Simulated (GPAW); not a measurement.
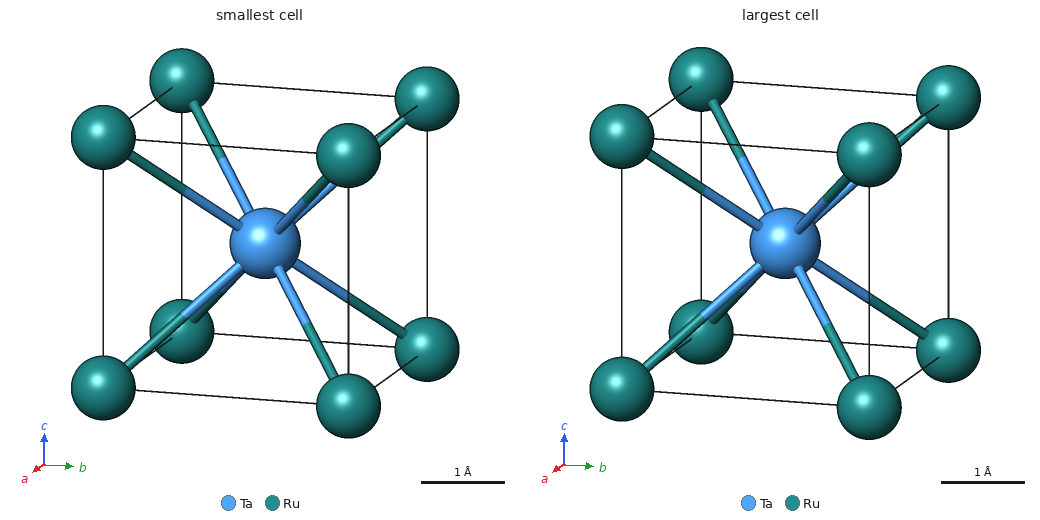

TaRu, caesium chloride (CsCl, B2) type, space group Pm-3m (No. 221), relaxed (cell and atoms, zero pressure) with five choices of dispersion term on top of PBEsol; the smallest and the largest of the relaxed conventional cells are drawn to one scale (sticks follow a distance rule). The start was a structure as deposited in the Crystallography Open Database.

Alike in all runs: GPAW 26.7.0; functional PBEsol; potentials PAW data sets generated in the run's folder for this functional; cutoff 600 eV; k mesh 8 × 8 × 8 on the run's cell of 2 atoms; occupations fermi-dirac, width 0.05 eV; no spin polarisation; no spin-orbit coupling. All runs are metallic.

| level | volume (Å³/atom) | a (Å) |
| --- | --- | --- |
| D4 | 15.37 | 3.133 |
| D3(BJ) | 15.11 | 3.115 |
| none | ? | ? |
| D3 | 15.18 | 3.119 |
| D3(BJ)-ATM | 15.20 | 3.121 |

Q: What does none give?

A: Volume 15.51 Å³/atom; a 3.142 Å. That is the largest volume of all.

Q: Order the levels by the relaxed volume, smallest first.

A: D3(BJ) (15.11 Å³/atom), D3 (15.18 Å³/atom), D3(BJ)-ATM (15.20 Å³/atom), D4 (15.37 Å³/atom), none (15.51 Å³/atom). Rows within a few tenths of a per cent can't be told apart.

Caveat: later steps reuse the first step's grids; pairwise dispersion terms can overbind metals strongly; spin-orbit coupling is left out, which matters for Ta, if less for volumes and forces than for levels.

Run times: 5 timed runs behind this (inputs of 2 atoms) took 35 to 38 s of wall time each (median 37 s), on one thread of AMD EPYC 9R45 (Zen 5). For example: PBEsol+D4 cell relaxation, 36 s; PBEsol cell relaxation, 37 s; PBEsol+D3(BJ) cell relaxation, 38 s; PBEsol+D3 cell relaxation, 38 s. Each time covers all that its run computed. The hosts were shared with other jobs.
